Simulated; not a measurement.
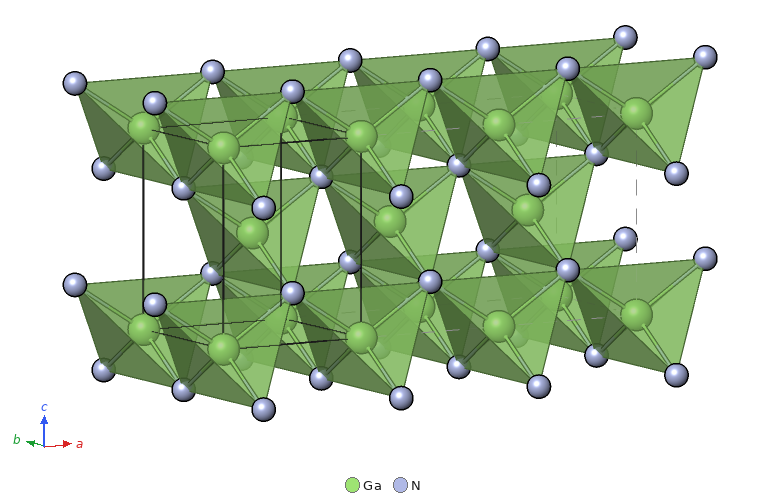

Structure drawing (polyhedral), viewed from a general direction. The picture spans 3×1×1 cells, one conventional unit cell being drawn with solid lines. Some atoms of the next cells are drawn as well.

GaN, space group I-4m2 (No. 119), a = 3.35 Å, b = 3.35 Å, c = 4.28 Å, α = 90.00°, β = 90.00°, γ = 90.00°.

Calculation details: DFT PBE, scalar-relativistic, plane waves, PAW; a basis cut at 420 eV, k-points about 0.24 Å⁻¹ apart, Gaussian smearing of 0.05 eV, no spin polarisation.

### Predict the gap.

A semiconductor at this level, with a gap of 1.14 eV on the k-mesh (the true edges may lie between mesh points, so the gap can be somewhat smaller).

### What is the computed pressure?

The computed pressure is -3.7 GPa (stretched: it would shrink). The stress isn't hydrostatic: its largest component is 7.0 GPa in size.

The structure was taken from a structure listed in the Materials Project. The cell was then strained or its atoms displaced on purpose. It went into a calculation with the program.

Run time: the PBE single point behind this (2 atoms in its input) needed 1.4 s (wall time) on one thread of Intel Xeon 6975P-C (Granite Rapids), with a peak memory of 0.38 GiB. The host was shared, and the program was a development build.
